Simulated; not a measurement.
The input:

```
crystal:
  lattice:
    - [-4.0252250918, 4.0252250918, 2.3543158375]
    - [4.0252250918, -4.0252250918, 2.3543158375]
    - [4.0252250918, 4.0252250918, -2.3543158375]
  atoms:
    - { symbol: Cd, position: [0.75, 0.25, 0.5] }
    - { symbol: Cd, position: [0.0, 0.0, 0.0] }
    - { symbol: As, position: [0.375, 0.5629235513, 0.6879235513] }
    - { symbol: As, position: [0.3129235513, 0.125, 0.6879235513] }
    - { symbol: As, position: [0.875, 0.6870764487, 0.3120764487] }
    - { symbol: As, position: [0.4370764487, 0.625, 0.3120764487] }
kpoints:
  mp_grid: { grid: [6, 6, 6] }
  band_path:
    path:
      - [0.0, 0.0, 0.0]
      - [0.0, 0.0, 0.5]
      - [-0.5, 0.5, 0.5]
      - [0.3355242185, 0.3355242185, -0.3355242185]
      - [-0.3355242185, 0.6644757815, 0.3355242185]
      - [0.25, 0.25, 0.25]
      - [0.0, 0.5, 0.0]
      - [0.326823, 0.326823, -0.326823]
    npoints: 1
hamiltonian:
  xc: r2scan
scf:
  occupations: { method: fixed }
  n_extra_bands: 5
output:
  forces: true
  stress: true
  eigenvalues: true
```

Launched with:
```bash
dft run input.yaml --threads 4 --pin off --max-ram 4608MiB --backend cpu --events-out ev --progress --plain --runs-dir out
```

What does the calculation give for the electronic structure?

There is a gap; over the k points computed it is 0.62 eV (indirect; the smallest direct gap is 1.18 eV). The upper group of valence states starts about 5.5 eV under the valence-band top, with a gap beneath it; it holds about 16 electrons a cell.

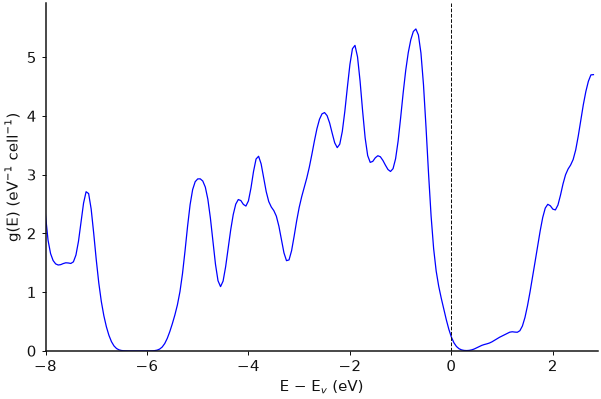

Density of states. Energies are counted from the top of the valence band. The curve is built from the levels of the k mesh with Gaussians 0.3 eV wide, which also blur the band edges.

Run time: the r2SCAN single point behind this (6 atoms in its input) took 18 s of wall time on 4 threads of Arm Neoverse V1, with a peak memory of 0.91 GiB. The host was shared, and the program was a development build.
